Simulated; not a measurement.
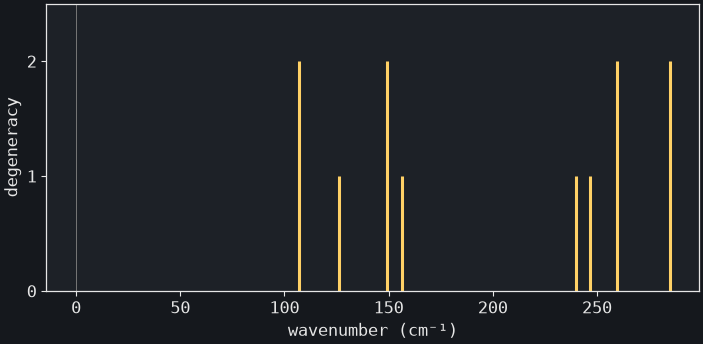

The figure shows the zone-centre optical phonon frequencies (the three acoustic modes are left out) for SrAs₂Ru₂, space group I4/mmm (No. 139).

Structure:
```
Sr As Ru
1.0
    -2.06711    2.06711    5.41451
     2.06711   -2.06711    5.41451
     2.06711    2.06711   -5.41451
Sr As Ru
1 2 2
Direct
  0.00000 0.00000 0.00000
  0.63812 0.63812 0.00000
  0.36188 0.36188 0.00000
  0.25000 0.75000 0.50000
  0.75000 0.25000 0.50000
```

How it was computed, with an electronic-structure code: harmonic phonon frequencies at the zone centre with atoms at rest in the given cell, without the long-range term of polar modes, the three translations left out, imaginary frequencies are negative; plane waves with PAW datasets, Γ-centred k mesh. Level: LDA, no spin polarisation.

```csv
setting,value
wave cutoff,420 eV
k mesh,12×12×12
occupations,Fermi–Dirac
smearing width,0.15 eV
pressure,0 GPa
phonon method,linear response
```

What do the frequencies say about stability?

Answer. No frequency is imaginary, so the structure is stable to these displacements (zone-boundary modes weren't tested here).

Where does the highest mode lie?

Answer. The highest mode lies at 284.9 cm⁻¹.

Caveats: metal sensitive to the k mesh.

The computed values:

```json
{"frequency (cm⁻¹)": "107.2"}
{"frequency (cm⁻¹)": "107.2"}
{"frequency (cm⁻¹)": "126.2"}
{"frequency (cm⁻¹)": "149.1"}
{"frequency (cm⁻¹)": "149.1"}
{"frequency (cm⁻¹)": "156.6"}
{"frequency (cm⁻¹)": "239.9"}
{"frequency (cm⁻¹)": "246.8"}
{"frequency (cm⁻¹)": "259.4"}
{"frequency (cm⁻¹)": "259.4"}
{"frequency (cm⁻¹)": "284.9"}
{"frequency (cm⁻¹)": "284.9"}
```

The LDA phonon run behind this needed 24 min of wall time on 2 threads of Intel Xeon at 2.5 GHz (Skylake/Cascade Lake), with a peak memory of 3.4 GiB. Launch command: `dft run input.yaml --threads 2 --pin off --max-ram 6144MiB --backend cpu --events-out ev --progress --plain --runs-dir out`. The host was shared, so the time is rough. The program was a development build.
